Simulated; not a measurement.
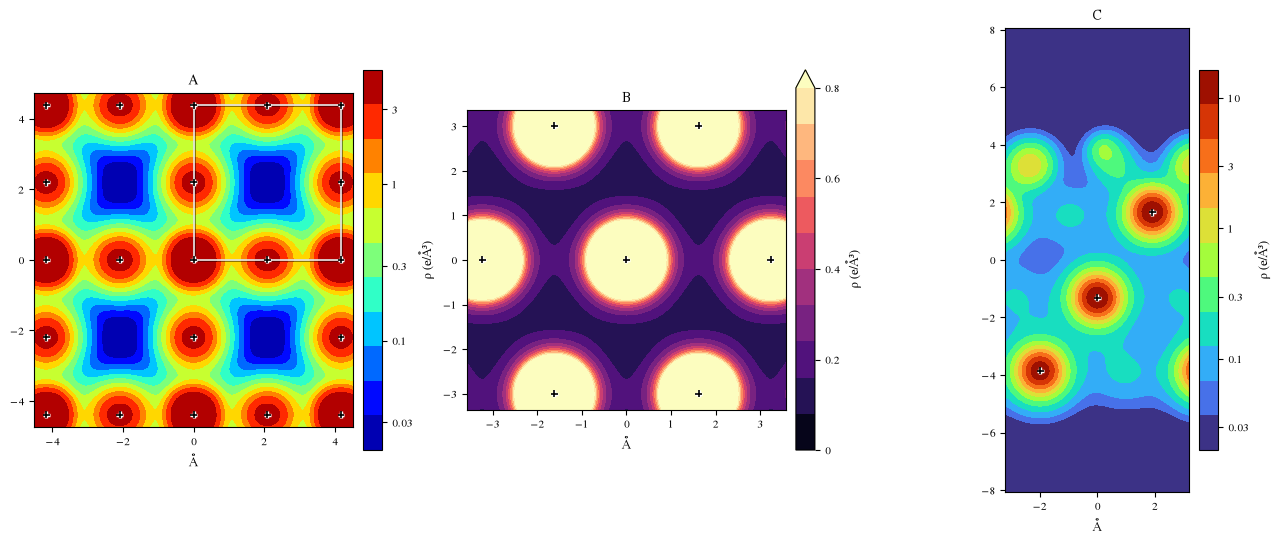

The valence pseudo-density of 3 systems, each on a plane through atoms (crosses mark nuclei in the plane).

The calculation used an electronic-structure code, DFT PBEsol, scalar-relativistic, plane waves, PAW.

System 1: Sn3HO (slab), the (110) plane of the calculation cell, a cut from vacuum to vacuum. Computed without spin polarisation.

```
Sn O H
1.0
     3.23465    0.00000    0.00000
    -1.61733    3.00604    0.00000
     0.00000    0.00000   25.33316
Sn O H
3 1 1
Direct
  0.28947 0.57894 0.33553
  0.58372 0.18167 0.43584
  0.90665 0.83573 0.55311
  0.37953 0.78231 0.61676
  0.51032 0.04475 0.63975
```

System 2: W3N4, the (010) plane of the conventional cell. Space group P4/mmm; changed on purpose from its base cell (strain +0.000 along x and y, +0.050 along z, atoms carried along); computed pressure about −15 GPa in this cell.

```cif
data_structure
_symmetry_space_group_name_H-M 'P 1'
_symmetry_Int_Tables_number 1
_cell_length_a 4.1799
_cell_length_b 4.1799
_cell_length_c 4.3889
_cell_angle_alpha 90.000
_cell_angle_beta 90.000
_cell_angle_gamma 90.000
_cell_volume 76.68
loop_
_atom_site_label
_atom_site_type_symbol
_atom_site_fract_x
_atom_site_fract_y
_atom_site_fract_z
_atom_site_occupancy
W1 W 0.50000 0.50000 0.00000 1
W2 W 0.00000 0.50000 0.50000 1
W3 W 0.50000 0.00000 0.50000 1
N1 N 0.50000 0.50000 0.50000 1
N2 N 0.50000 0.00000 0.00000 1
N3 N 0.00000 0.50000 0.00000 1
N4 N 0.00000 0.00000 0.50000 1
```

System 3: Sn, the (101) plane of the conventional cell. Space group I4/mmm.

Match each panel to its system.

Answer. Panel A is system 2, W3N4: the plane holds W and N. W–N (2.09 Å): ρ is about 0.74 e/Å³ halfway. Panel B is system 3, Sn: the plane holds Sn. Sn–Sn (3.23 Å): ρ is about 0.17 e/Å³ halfway. Panel C is system 1, Sn3HO: the plane holds Sn.

Wall-clock times: PBEsol single point (7 atoms), 5 s on 2 threads of AMD EPYC 9R45 (Zen 5); PBEsol cell relaxation, 20 s on one thread of Intel Xeon Platinum 8259CL (Skylake/Cascade Lake); PBEsol relaxation (5 atoms), 2.3 min on 2 threads of Intel Xeon Platinum 8488C (Sapphire Rapids). Launch command of the longest: `dft run input.yaml --threads 2 --pin off --max-ram 5120MiB --backend cpu --events-out ev --progress --plain --runs-dir out`. The times give a sense of scale, and aren't a controlled comparison. The hosts were shared with other jobs. The program was a development build.
